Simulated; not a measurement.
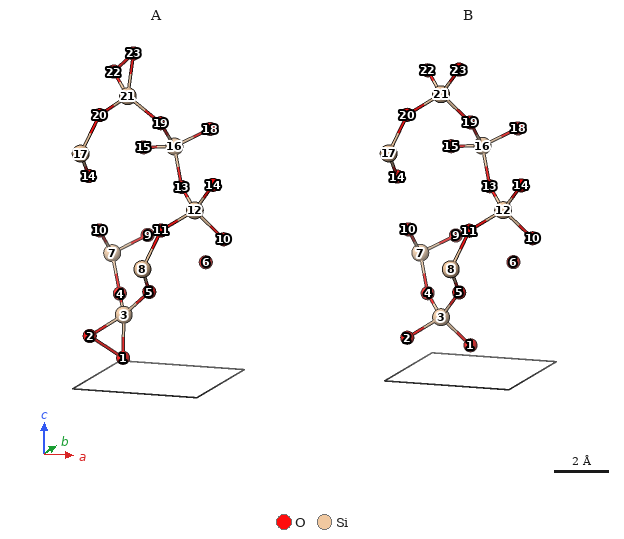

Two geometries of a slab of composition Si7O16 (cut from the P3_121 phase), drawn at one scale. One is the start of a relaxation, the other its converged end. A ball-and-stick model of the cell of the calculation, outlined in the plane, without the vacuum (origin shifted), seen slightly off an axis.

These are results of an electronic-structure code, DFT PBEsol, scalar-relativistic, plane waves, PAW, not measurements. (plane-wave cutoff 420 eV; k-point mesh 6 × 5 × 1; occupations gaussian; smearing width 0.05 eV; no spin polarisation; dipole correction; atoms relaxed in a fixed cell; force threshold 0.02 eV/Å; at most 60 steps)

### Which of the two is the end point?

Structure A is the relaxed one. Case: (1 1 0) slab, atoms relaxed. The slab is the (1 1 0) face of SiO2. Over 21 geometry steps the energy falls by 3.122 eV per cell of the calculation. The largest force component goes from 0.6 to 0.005 eV/Å. The largest moves relative to the layer's centre, 1.61 Å, are those of O1 and O23. O1 goes at 79° to the normal (−c side). Largest moves by element: O 1.61 Å, Si 0.29 Å. The cell stays as it was. Some distances before and after: O1–O2 2.668 → 1.609 Å, O20–Si21 1.623 → 1.609 Å. Among the angles between lasting bonds that change: O1–Si3–O2 110.7° → 59.2°, O1–Si3–O5 108.5° → 121.4°, O1–Si3–O4 108.8° → 121.2°.

The PBEsol relaxation behind this (23 atoms in its input) took 14 min of wall time on 2 threads of Intel Xeon 6975P-C (Granite Rapids), with a peak memory of 1.5 GiB. Command: `dft run input.yaml --threads 2 --pin off --max-ram 5120MiB --backend cpu --events-out ev --progress --plain --runs-dir out`. The host was shared, and the program was a development build.
